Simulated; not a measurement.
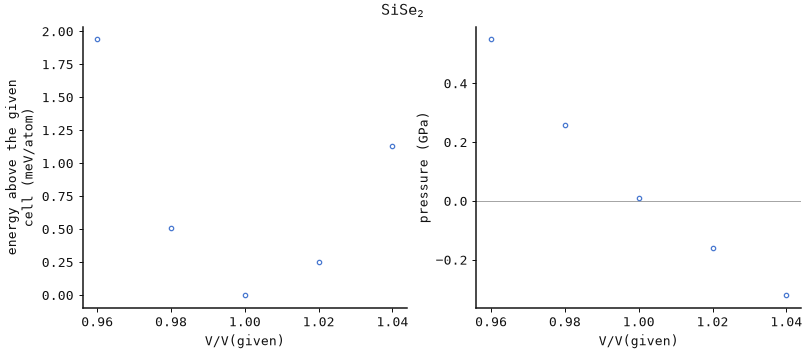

Method: plane-wave density functional theory, PAW datasets, Gaussian smearing 0.05 eV: equation of state, the given zero-pressure cell scaled in volume with shape and atoms relaxed (as far as symmetry leaves them free). Level: r2SCAN with D4, no spin polarisation. The state reached is without moments.

- exact exchange fraction: 0
- fraction rule: fixed
- exchange screening: 0 1/Å
- wave cutoff: 500 eV
- k mesh: 6×6×6

Cell as given: a = 6.415 Å, b = 6.415 Å, c = 6.415 Å, α = 124.43°, β = 81.39°, γ = 125.75°; 6 atoms.

Figure. Energy above the given cell and pressure against V/V(given) for SiSe₂, space group Ibam (No. 72).

V(given) is 28.36 Å³/atom.

The energy above the given cell is 1.94 meV/atom at V/V(given) 0.96 and 1.13 meV/atom at 1.04; the lowest computed point is at V/V(given) 1.00 (0.00 meV/atom), and no other minimum shows among the points. The pressure falls from 0.55 GPa at V/V(given) 0.96 to −0.32 GPa at 1.04, and changes sign near 1.00. The bulk modulus is 10.5 GPa. The gap on the k mesh is 2.12 eV.

Cost: 5 of the runs behind this (inputs of 6 atoms) took 32 to 42 s of wall time each (median 41 s), on 4 threads of Arm Neoverse V1. Launch command: `dft run input.yaml --threads 4 --pin off --max-ram 8192MiB --backend cpu --events-out ev --progress --plain --runs-dir out`. The hosts were shared with other jobs. The program was a development build.
